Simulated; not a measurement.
## SnO₂: one change and its effect

System: SnO₂ (R3m, 12 atoms in the cell).
Method of run A: DFT r2SCAN, scalar-relativistic, plane waves, PAW, no spin polarisation.

The structure derives from a Materials Project entry. Text and figures count atoms from 1; the logs count them from 0 in places.

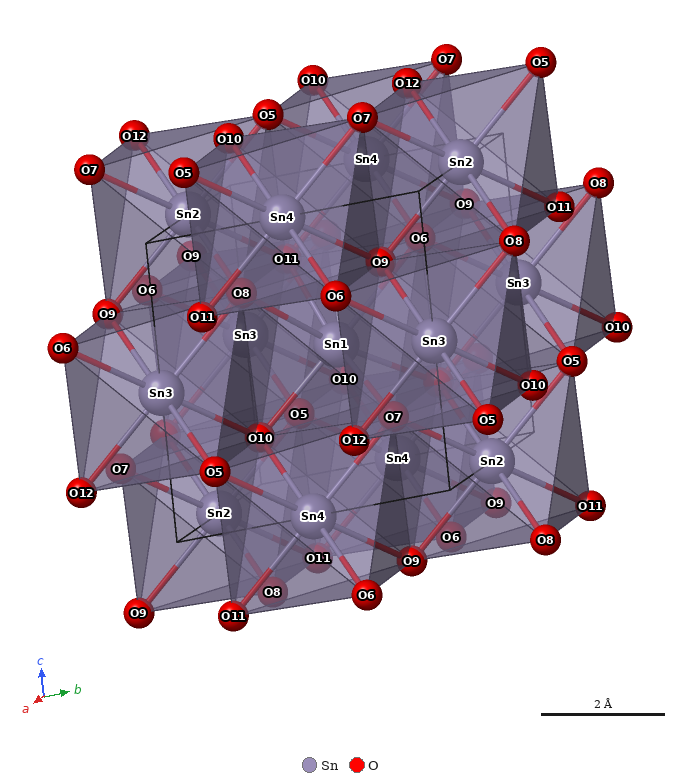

Fig. 1: The structure (polyhedral view of the cell of the calculation, seen slightly off an axis; polyhedra are completed across the faces of the cell; atoms are numbered from 1 in the order of the input). An atom can appear more than once, as a periodic image.

**The input, run A**
```yaml
crystal:
  lattice:
    - [0.0, 3.7061740619, 4.3549526356]
    - [-3.2096408885, -1.853087031, 4.3549526356]
    - [3.2096408885, -1.853087031, 4.3549526356]
  atoms:
    - { symbol: Sn, position: [0.4770376377, 0.4770376378, 0.4770376378] }
    - { symbol: Sn, position: [0.5, 0.0, 0.0] }
    - { symbol: Sn, position: [0.0, 0.0, 0.5] }
    - { symbol: Sn, position: [0.0, 0.5, 0.0] }
    - { symbol: O, position: [0.2412464623, 0.2412464623, 0.2412464623] }
    - { symbol: O, position: [0.2412464623, 0.7412464623, 0.7412464623] }
    - { symbol: O, position: [0.7412464623, 0.7412464623, 0.2412464623] }
    - { symbol: O, position: [0.7412464623, 0.2412464623, 0.7412464623] }
    - { symbol: O, position: [0.7587535377, 0.7587535377, 0.7587535377] }
    - { symbol: O, position: [0.7587535377, 0.2587535377, 0.2587535377] }
    - { symbol: O, position: [0.2587535377, 0.2587535377, 0.7587535377] }
    - { symbol: O, position: [0.2587535377, 0.7587535377, 0.2587535377] }
basis:
  ecutwfc: 500
kpoints:
  mp_grid: { grid: [6, 6, 6] }
hamiltonian:
  xc: r2scan
scf:
  occupations: { method: gaussian, width: 0.05 }
output:
  forces: true
  stress: true
  eigenvalues: true
```

Launched with:
```bash
dft run input.yaml --threads 1 --pin off --max-ram 2560MiB --backend cpu --events-out ev --progress --plain --runs-dir out
```

Hardware: 1 thread of Arm Neoverse V1, 24 GiB of memory available, shared host.

**Output, shortened to warnings, some set-up lines, iterations and results (run A)**
```
Basis set: ecut = 500 eV, 3975 PW (Γ), exchange–correlation on 180×180×180 points (64 copies of the dense FFT grid, shifted against one another)
Symmetry: 6 space group operations
k-points: 32 of 216 (time reversal used)
Initial density: superposition of atomic densities (neutral atoms: chi_scale 0, normalization atom), corrected by the library's trained network
[...]
SCF iter   1: F=—  HF=-28701.604106 eV  |F-HF|=—  |Δ(HF+E_count)|=         —  Δρ=9.89e-3  dr2=1.15e-1  dr2_τ=5.15e-1  ethr=1.77e-3  ⟨swp⟩=5.6  Hψ=8141  notcnv=0  defer=74
SCF iter   2: F=—  HF=-28701.848761 eV  |F-HF|=—  |Δ(HF+E_count)|=   2.45e-1  Δρ=5.93e-3  dr2=3.35e-2  dr2_τ=1.88e-3  ethr=1.11e-4  ⟨swp⟩=2.3  Hψ=3609  notcnv=0  defer=187
SCF iter   3: F=—  HF=-28701.846036 eV  |F-HF|=—  |Δ(HF+E_count)|=   2.73e-3  Δρ=1.56e-3  dr2=3.07e-3  dr2_τ=5.22e-4  ethr=3.23e-5  ⟨swp⟩=2.0  Hψ=2685  notcnv=0  defer=59
SCF iter   4: F=—  HF=-28701.845825 eV  |F-HF|=—  |Δ(HF+E_count)|=   2.11e-4  Δρ=8.81e-4  dr2=9.38e-4  dr2_τ=1.79e-4  ethr=2.95e-6  ⟨swp⟩=2.0  Hψ=2807  notcnv=0  defer=59
SCF iter   5: F=—  HF=-28701.845678 eV  |F-HF|=—  |Δ(HF+E_count)|=   1.47e-4  Δρ=2.72e-4  dr2=9.09e-5  dr2_τ=4.32e-6  ethr=9.02e-7  ⟨swp⟩=2.0  Hψ=2182  notcnv=0  defer=59
SCF iter   6: F=—  HF=-28701.845571 eV  |F-HF|=—  |Δ(HF+E_count)|=   1.07e-4  Δρ=1.12e-4  dr2=1.62e-5  dr2_τ=1.83e-6  ethr=8.74e-8  ⟨swp⟩=2.1  Hψ=2707  notcnv=0  defer=59
SCF iter   7: F=—  HF=-28701.845569 eV  |F-HF|=—  |Δ(HF+E_count)|=   2.08e-6  Δρ=1.54e-5  dr2=4.02e-7  dr2_τ=5.31e-8  ethr=1.56e-8  ⟨swp⟩=2.0  Hψ=2781  notcnv=0  defer=59
SCF iter   8: F=-28701.845569 eV  HF=-28701.845569 eV  |F-HF|=1.17e-8  |Δ(HF+E_count)|=   1.05e-7  Δρ=6.87e-6  dr2=6.67e-8  dr2_τ=6.34e-9  ethr=9.62e-11  ⟨swp⟩=10.5  Hψ=8954  …
SCF 1 converged in 8 iterations: F = -28701.845569 eV  dr2 = 6.67e-8
SCF converged after 8 iterations
Free energy (F): -28701.845569 eV
Harris-Foulkes:  -28701.845569 eV  (|F-HF|=1.17e-8)
Internal energy: -28701.845569 eV  (E = F + TS)
E sigma→0 (E₀):  -28701.845569 eV
Fermi energy:    8.789897 eV
--- Per-component energies (eV) ---
  E_band       = -445.643205
  E_kinetic    = 2167.750122
  E_local      = -6767.431945  (includes V_loc(G=0)·N_el)
  E_nonlocal   = 260.988270
  E_hartree    = 3443.099240
  E_xc         = -2073.197991
  E_vxc        = -1248.234450  (∫ρ·V_xc dr)
  E_paw        = -17965.195999  (= ΣΔE_a)
  E_vpaw       = -1824.431023  (= ΣTr[D̂ρ^β])
  E_aug_tail   = 0.008439  (compensation charges beyond the density's cutoff)
  E_vtau       = 79.503601  (kinetic-family band-sum trace: ∫τ·v_τ [+ j·A + Jᵃ·Aᵃ] dr)
  E_ewald      = -7770.551458
  E_core_change = 2.685752  (= ΣΔE_core)
  E_smearing   = -0.000000  (= −TS)
  E_closure    = 0.000000  (closes the sum)
  Σ components = -28701.845569   (vs F -28701.845569, Δ=0.00e0)
--- Forces (eV/Å), atoms counted from 1 ---
  atom   1  Sn     0.00000000    -0.00000000     3.20202606
  atom   2  Sn     0.00000000     1.06974818     0.63899450
  atom   3  Sn     0.92642910    -0.53487409     0.63899450
  atom   4  Sn    -0.92642910    -0.53487409     0.63899450
  atom   5  O     -0.00000000     0.00000000    -0.01276636
  atom   6  O     -0.00000000     0.39150472    -0.75929687
  atom   7  O      0.33905303    -0.19575236    -0.75929687
  atom   8  O     -0.33905303    -0.19575236    -0.75929687
  atom   9  O     -0.00000000     0.00000000    -0.20161553
  atom  10  O     -0.00000000     1.13723186    -0.87554173
  atom  11  O      0.98487168    -0.56861593    -0.87554173
  atom  12  O     -0.98487168    -0.56861593    -0.87554173
  max |Σ_I F_I| component: 1.12e-4 eV/Å
--- Stress (GPa, compression-positive) ---
        1.742920       0.000000       0.000000
        0.000000       1.742920       0.000000
       -0.000000       0.000000      -0.852877
  P = ⅓ Tr σ = 0.8777 GPa (8.777 kbar)
```

For run B the input was changed thus:
```diff
-    - { symbol: Sn, position: [0.4770376377, 0.4770376378, 0.4770376378] }
+    - { symbol: Sn, position: [0.4862225826, 0.4862225827, 0.4862225827] }
```

How does run B compare with run A?

With the same functional and potentials, run B lies 26.6 meV per atom lower. The gap on the mesh goes from 2.05 to 2.23 eV. The pressure goes from 0.88 to 0.34 GPa. The largest force goes from 3.202 to 2.069 eV/Å. The number of SCF iterations is the same.

**Output, shortened to warnings, some set-up lines, iterations and results (run B)**
```
Basis set: ecut = 500 eV, 3975 PW (Γ), exchange–correlation on 180×180×180 points (64 copies of the dense FFT grid, shifted against one another)
Symmetry: 6 space group operations
k-points: 32 of 216 (time reversal used)
Initial density: superposition of atomic densities (neutral atoms: chi_scale 0, normalization atom), corrected by the library's trained network
[...]
SCF iter   1: F=—  HF=-28701.922421 eV  |F-HF|=—  |Δ(HF+E_count)|=         —  Δρ=9.72e-3  dr2=1.09e-1  dr2_τ=5.08e-1  ethr=1.77e-3  ⟨swp⟩=5.6  Hψ=8079  notcnv=0  defer=63
SCF iter   2: F=—  HF=-28702.168039 eV  |F-HF|=—  |Δ(HF+E_count)|=   2.46e-1  Δρ=5.86e-3  dr2=3.33e-2  dr2_τ=1.68e-3  ethr=1.05e-4  ⟨swp⟩=2.4  Hψ=3621  notcnv=0  defer=181
SCF iter   3: F=—  HF=-28702.164788 eV  |F-HF|=—  |Δ(HF+E_count)|=   3.25e-3  Δρ=1.06e-3  dr2=1.28e-3  dr2_τ=2.50e-4  ethr=3.20e-5  ⟨swp⟩=2.0  Hψ=2657  notcnv=0  defer=53
SCF iter   4: F=—  HF=-28702.164948 eV  |F-HF|=—  |Δ(HF+E_count)|=   1.60e-4  Δρ=7.57e-4  dr2=7.00e-4  dr2_τ=1.22e-4  ethr=1.23e-6  ⟨swp⟩=2.1  Hψ=2928  notcnv=0  defer=53
SCF iter   5: F=—  HF=-28702.164831 eV  |F-HF|=—  |Δ(HF+E_count)|=   1.17e-4  Δρ=2.16e-4  dr2=6.01e-5  dr2_τ=2.69e-6  ethr=6.73e-7  ⟨swp⟩=2.0  Hψ=2234  notcnv=0  defer=53
SCF iter   6: F=—  HF=-28702.164723 eV  |F-HF|=—  |Δ(HF+E_count)|=   1.08e-4  Δρ=8.65e-5  dr2=9.43e-6  dr2_τ=9.23e-7  ethr=5.78e-8  ⟨swp⟩=2.3  Hψ=2897  notcnv=0  defer=53
SCF iter   7: F=—  HF=-28702.164722 eV  |F-HF|=—  |Δ(HF+E_count)|=   9.45e-7  Δρ=1.79e-5  dr2=4.36e-7  dr2_τ=7.29e-8  ethr=9.07e-9  ⟨swp⟩=2.0  Hψ=2770  notcnv=0  defer=53
SCF iter   8: F=-28702.164722 eV  HF=-28702.164722 eV  |F-HF|=1.75e-8  |Δ(HF+E_count)|=   4.97e-8  Δρ=6.77e-6  dr2=6.08e-8  dr2_τ=6.36e-9  ethr=9.62e-11  ⟨swp⟩=10.0  Hψ=8856  …
SCF 1 converged in 8 iterations: F = -28702.164722 eV  dr2 = 6.08e-8
SCF converged after 8 iterations
Free energy (F): -28702.164722 eV
Harris-Foulkes:  -28702.164722 eV  (|F-HF|=1.75e-8)
Internal energy: -28702.164722 eV  (E = F + TS)
E sigma→0 (E₀):  -28702.164722 eV
Fermi energy:    8.748459 eV
--- Per-component energies (eV) ---
  E_band       = -445.157924
  E_kinetic    = 2167.461707
  E_local      = -6773.263559  (includes V_loc(G=0)·N_el)
  E_nonlocal   = 260.844779
  E_hartree    = 3446.501771
  E_xc         = -2073.168177
  E_vxc        = -1248.215068  (∫ρ·V_xc dr)
  E_paw        = -17965.229487  (= ΣΔE_a)
  E_vpaw       = -1824.507160  (= ΣTr[D̂ρ^β])
  E_aug_tail   = 0.008436  (compensation charges beyond the density's cutoff)
  E_vtau       = 79.505056  (kinetic-family band-sum trace: ∫τ·v_τ [+ j·A + Jᵃ·Aᵃ] dr)
  E_ewald      = -7768.005944
  E_core_change = 2.685752  (= ΣΔE_core)
  E_smearing   = -0.000000  (= −TS)
  E_closure    = 0.000000  (closes the sum)
  Σ components = -28702.164722   (vs F -28702.164722, Δ=0.00e0)
--- Forces (eV/Å), atoms counted from 1 ---
  atom   1  Sn     0.00000000    -0.00000000     2.06886124
  atom   2  Sn     0.00000000     0.63994716     0.39426256
  atom   3  Sn     0.55421050    -0.31997358     0.39426256
  atom   4  Sn    -0.55421050    -0.31997358     0.39426256
  atom   5  O     -0.00000000     0.00000000    -0.04047159
  atom   6  O     -0.00000000     0.32048206    -0.49223097
  atom   7  O      0.27754561    -0.16024103    -0.49223097
  atom   8  O     -0.27754561    -0.16024103    -0.49223097
  atom   9  O     -0.00000000     0.00000000    -0.10947101
  atom  10  O     -0.00000000     0.59979521    -0.54164779
  atom  11  O      0.51943789    -0.29989760    -0.54164779
  atom  12  O     -0.51943789    -0.29989760    -0.54164779
  max |Σ_I F_I| component: 7.00e-5 eV/Å
--- Stress (GPa, compression-positive) ---
        0.667667       0.000000       0.000000
        0.000000       0.667667       0.000000
        0.000000       0.000000      -0.306319
  P = ⅓ Tr σ = 0.3430 GPa (3.430 kbar)
```

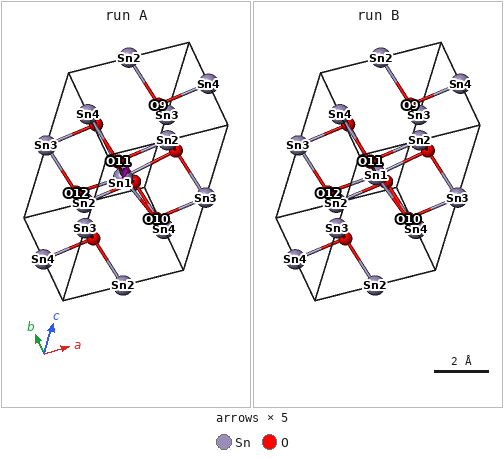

Fig. 2: The two input geometries at one scale (ball-and-stick view of the cell of the calculation, seen at an oblique angle). The pink arrows on the first give the shifts of the atoms relative to the cell, magnified 5 times. The largest move is that of a Sn atom, 0.12 Å. O stays in place. The cell stays as it was. Among the contacts that change: O–Sn 2.249 → 2.183 Å, O–Sn 1.972 → 2.016 Å.

**The two runs side by side**

```tsv
quantity	run A	run B
outcome	converged	converged
free energy per atom (eV)	−2391.8205	−2391.8471
gap on the mesh (eV)	2.05	2.23
pressure (GPa)	0.88	0.34
largest force (eV/Å)	3.202	2.069
SCF iterations	8	8
irreducible k-points	32	32
plane waves at Γ	3975	3975
wall time (shared host)	59 s	59 s
```
